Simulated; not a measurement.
# Al: 8 runs along one coordinate

System: Al (2 atoms in the cell).
Method: DFT PBEsol+D3(BJ), scalar-relativistic, plane waves, PAW, no spin polarisation.

The 8 runs differ only in the geometry, by a strain of the cell at fixed fractional positions. Against run 5, the strain is εxx = −0.02 η, εxz = η and εzz = −0.02 η. The structure derives from a Materials Project entry.

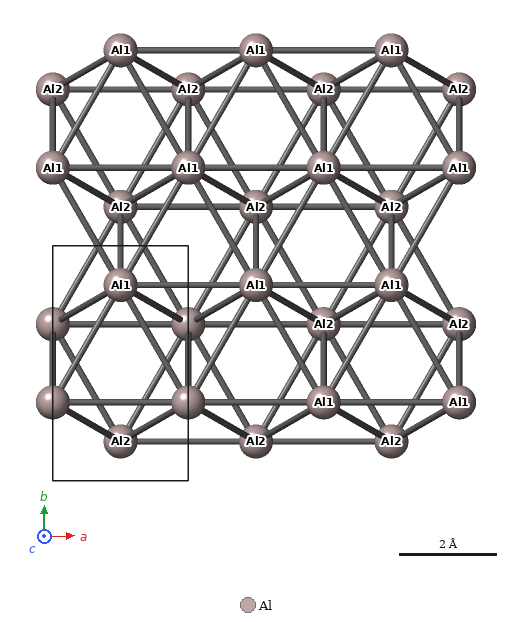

Figure 1. The structure of run 5 (ball-and-stick view of the cell 2 times as large as that of the calculation, set on its symmetry axes, repeated 3 × 2 × 1, along the c axis; atoms are numbered from 1 in the order of the input). An atom can appear more than once, as a periodic image.

**Input of run 5**
```yaml
crystal:
  lattice:
    - [2.8124553515, 0.0, 0.0527335378]
    - [-1.4062276757, 2.4356577814, -0.0263667689]
    - [0.0912534375, 0.0, 4.86685]
  atoms:
    - { symbol: Al, position: [0.6666666667, 0.3333333333, 0.75] }
    - { symbol: Al, position: [0.3333333333, 0.6666666667, 0.25] }
basis:
  ecutwfc: 420
kpoints:
  mp_grid: { grid: [18, 18, 10] }
hamiltonian:
  xc: pbesol
  dispersion: d3bj
scf:
  occupations: { method: gaussian, width: 0.15 }
output:
  forces: true
  stress: true
  eigenvalues: true
```

Command:
```bash
dft run input.yaml --threads 1 --pin off --max-ram 2560MiB --backend cpu --events-out ev --progress --plain --runs-dir out
```

Lattice vectors (Å) and fractional positions of run 5:
```
   2.812455    0.000000    0.052734
  -1.406228    2.435658   -0.026367
   0.091253    0.000000    4.866850
Al  0.666667  0.333333  0.750000
Al  0.333333  0.666667  0.250000
```

Run 2 differs from it as follows:
```diff
-    - [2.8124553515, 0.0, 0.0527335378]
-    - [-1.4062276757, 2.4356577814, -0.0263667689]
-    - [0.0912534375, 0.0, 4.86685]
+    - [2.8124553515, 0.0, -0.0703113838]
+    - [-1.4062276757, 2.4356577814, 0.0351556919]
+    - [-0.12167125, 0.0, 4.86685]
```

**Results, with one run withheld**

| run | strain parameter η (%) | free energy per atom, from the lowest run given (meV) | pressure (GPa) |
| --- | --- | --- | --- |
| 1 | −6.8774 | 1.80 | −4.01 |
| 2 | −4.3765 | ? | ? |
| 3 | −1.2504 | 0.00 | −4.44 |
| 4 | −0.6252 | 0.17 | −4.42 |
| 5 | 0.0000 | 0.36 | −4.38 |
| 6 | 1.2504 | 0.64 | −4.28 |
| 7 | 1.8757 | 0.88 | −4.21 |
| 8 | 2.5009 | 1.26 | −4.12 |

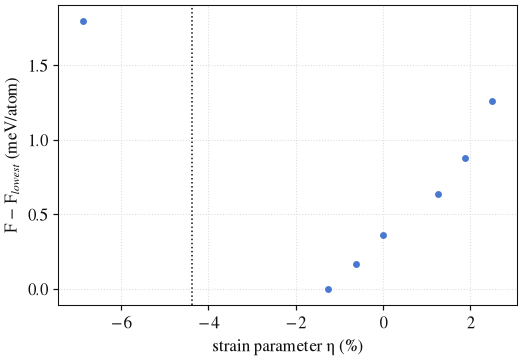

Figure 2. Free energy per atom of the runs given; the dotted line marks run 2.

What should run 2 give?

A cubic polynomial in the coordinate, fitted to the 7 runs given, misses them by at most 0.08 meV per atom. With x = η + 0.4466, it reads F = 0.18029 + 0.20647 x + 0.056145 x² − 0.0023482 x³ (meV per atom). At run 2 it gives 0.38 meV per atom, and the run itself gives 0.51. The fit has its minimum at η = −2.1114 %.

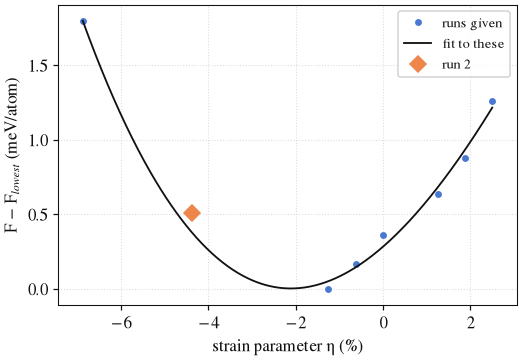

Figure 3. The fit and the withheld run.

**Output, shortened to warnings, some set-up lines, iterations and results (run 2)**
```
Basis set: ecut = 420 eV, 663 PW (Γ), exchange–correlation on 40×40×72 points (8 copies of the dense FFT grid, shifted against one another)
Symmetry: 4 space group operations
k-points: 866 of 3240
Initial density: superposition of atomic densities (neutral atoms: chi_scale 0, normalization atom), corrected by the library's trained network
[...]
SCF iter   1: F=—  HF=-1049.650729 eV  |F-HF|=—  |Δ(HF+E_count)|=         —  Δρ=1.59e-3  dr2=8.93e-4  ethr=1.77e-3  ⟨swp⟩=5.1  Hψ=47937  notcnv=0
SCF iter   2: F=—  HF=-1049.650659 eV  |F-HF|=—  |Δ(HF+E_count)|=   6.96e-5  Δρ=9.55e-4  dr2=3.33e-4  ethr=1.49e-5  ⟨swp⟩=1.3  Hψ=13330  notcnv=0
SCF iter   3: F=—  HF=-1049.650570 eV  |F-HF|=—  |Δ(HF+E_count)|=   8.95e-5  Δρ=4.34e-5  dr2=5.62e-7  ethr=5.54e-6  ⟨swp⟩=1.6  Hψ=6975  notcnv=0
SCF iter   4: F=—  HF=-1049.650588 eV  |F-HF|=—  |Δ(HF+E_count)|=   1.82e-5  Δρ=8.99e-6  dr2=9.47e-9  ethr=9.37e-9  ⟨swp⟩=2.3  Hψ=8434  notcnv=0
SCF iter   5: F=-1049.650588 eV  HF=-1049.650588 eV  |F-HF|=7.44e-11  |Δ(HF+E_count)|=   6.88e-9  Δρ=1.13e-6  dr2=3.60e-10  ethr=1.58e-10  ⟨swp⟩=2.1  Hψ=8571  notcnv=0
SCF iter   6: F=-1049.650588 eV  HF=-1049.650588 eV  |F-HF|=1.36e-12  |Δ(HF+E_count)|=  4.68e-11  Δρ=1.47e-7  dr2=6.69e-12  ethr=6.00e-12  ⟨swp⟩=1.5  Hψ=17489  notcnv=0
SCF 1 converged in 6 iterations: F = -1049.650588 eV  dr2 = 6.69e-12
SCF converged after 6 iterations
Free energy (F): -1049.650588 eV
Harris-Foulkes:  -1049.650588 eV  (|F-HF|=1.36e-12)
Internal energy: -1049.640623 eV  (E = F + TS)
E sigma→0 (E₀):  -1049.645605 eV
Entropy (-TS):   -0.009965 eV (-4.983 meV/atom)
Fermi energy:    7.761214 eV
--- Per-component energies (eV) ---
  E_band       = 20.357362
  E_kinetic    = 45.365403
  E_local      = 19.057963  (includes V_loc(G=0)·N_el)
  E_nonlocal   = 20.859336
  E_hartree    = 0.213149
  E_xc         = -78.679968
  E_vxc        = -58.142132  (∫ρ·V_xc dr)
  E_paw        = -909.390451  (= ΣΔE_a)
  E_vpaw       = -7.209502  (= ΣTr[D̂ρ^β])
  E_aug_tail   = -0.000005  (compensation charges beyond the density's cutoff)
  E_ewald      = -146.475494
  E_disp       = -0.628835  (pairwise vdW)
  E_core_change = 0.038278  (= ΣΔE_core)
  E_smearing   = -0.009965  (= −TS)
  E_closure    = 0.000000  (closes the sum)
  Σ components = -1049.650588   (vs F -1049.650588, Δ=0.00e0)
--- Forces (eV/Å), atoms counted from 1 ---
  atom   1  Al    -0.00000000    -0.01528783     0.00000000
  atom   2  Al     0.00000000     0.01528783    -0.00000000
  max |Σ_I F_I| component: 0.00e0 eV/Å
--- Stress (GPa, compression-positive) ---
       -3.699203       0.000000       0.206896
        0.000000      -3.640237      -0.000000
        0.206896      -0.000000      -5.675594
  P = ⅓ Tr σ = -4.3383 GPa (-43.383 kbar)
```

Time and hardware: 8 timed runs behind this (PBEsol+D3(BJ) single point; inputs of 2 atoms) took 12 to 18 s of wall time each (median 13 s), on one thread of Arm Neoverse V1. The hosts were shared, so the times are rough. The program was a development build.
